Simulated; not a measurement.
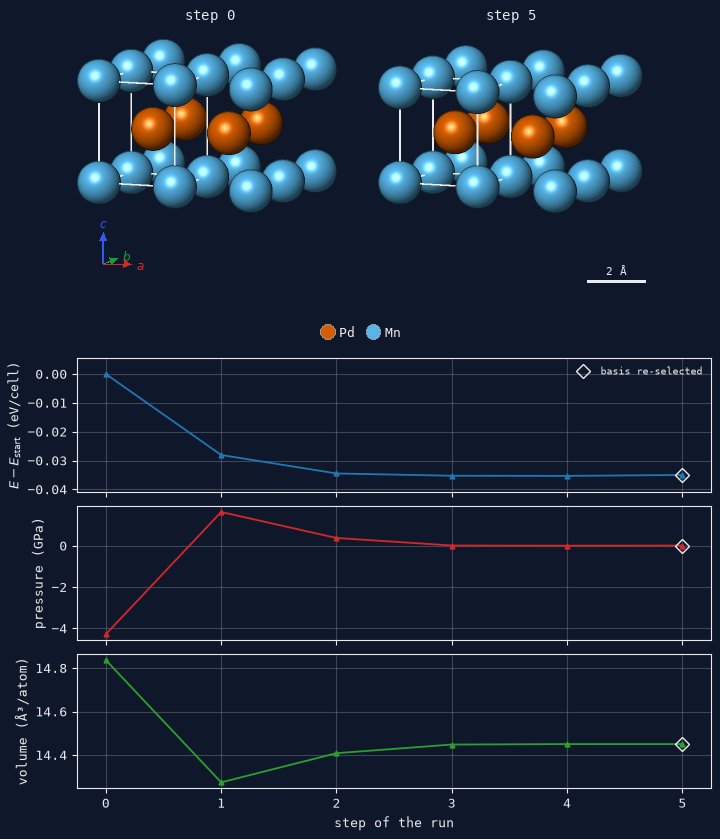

First and last geometry of a relaxation of solid MnPd (set up in P4/mmm), with the history of the run. A spheres-only model of the cell of the calculation, repeated 2 × 2 × 1 with one cell outlined, seen slightly off an axis.

The run lets cell and atoms move.

Method: Kohn-Sham DFT of a periodic cell, PBEsol, built-in PAW.

The input:
```yaml
crystal:
  lattice:
    - [2.877, 0.0, 0.0]
    - [0.0, 2.877, 0.0]
    - [0.0, 0.0, 3.585]
  atoms:
    - { symbol: Pd, position: [0.5, 0.5, 0.5] }
    - { symbol: Mn, position: [0.0, 0.0, 0.0], spin: 4.0 }
hamiltonian:
  xc: pbesol
  pseudopotentials: { kind: paw }
magnetization:
  spin_polarized: true
kpoints:
  mp_grid: { grid: [9, 9, 8] }
scf:
  occupations: { method: fermi_dirac, width: 0.05 }
output:
  forces: true
  stress: true
relax:
  f_tol: 0.01
  max_steps: 40
  cell: { stress_tol: 0.05 }
```

Command:
```bash
dft run input.yaml --threads 2 --pin off --max-ram 5632MiB --backend cpu --events-out ev --progress --plain --runs-dir out
```

Q: Did the run converge, and what did it change?

A: It converged. No atom moves by more than 0.005 Å relative to the cell. Cell: a = b 2.877 → 2.939 Å (+2.2 %), c 3.585 → 3.345 Å (−6.7 %). Volume −2.6 %. Near-neighbour distances that change, for instance: Pd–Pd 2.877 → 2.939 Å, Mn–Mn 2.877 → 2.939 Å, Mn–Pd 2.711 → 2.668 Å. The space group stays P4/mmm (No. 123). The energy falls by 35.0 meV per cell of the calculation in 4 accepted moves (5 points after the start). All forces vanish by symmetry, so only the cell relaxes. The pressure goes from −4.28 to 0.02 GPa. The SCF was repeated once at an unchanged geometry on a basis and grid sized afresh for the cell, which shifted the energy by 0.3 meV per cell of the calculation at most. Cost: 6.4 s on 2 threads of AMD EPYC 9R45 96-Core Processor (Zen 5), on a shared host, peak memory 0.42 GiB.

```csv
step,"E − E(0), meV/atom","pressure, GPa","volume, Å³/atom",note
0,0.00,-4.28,14.837,
1,-14.03,1.64,14.274,
2,-17.23,0.38,14.408,
3,-17.63,0.02,14.448,
4,-17.66,0.01,14.450,
5,-17.50,0.02,14.450,"same geometry, new basis"
```

Limits of the set-up: only the magnetic order of this start and cell was tried (total moment 4.4 μB per cell).
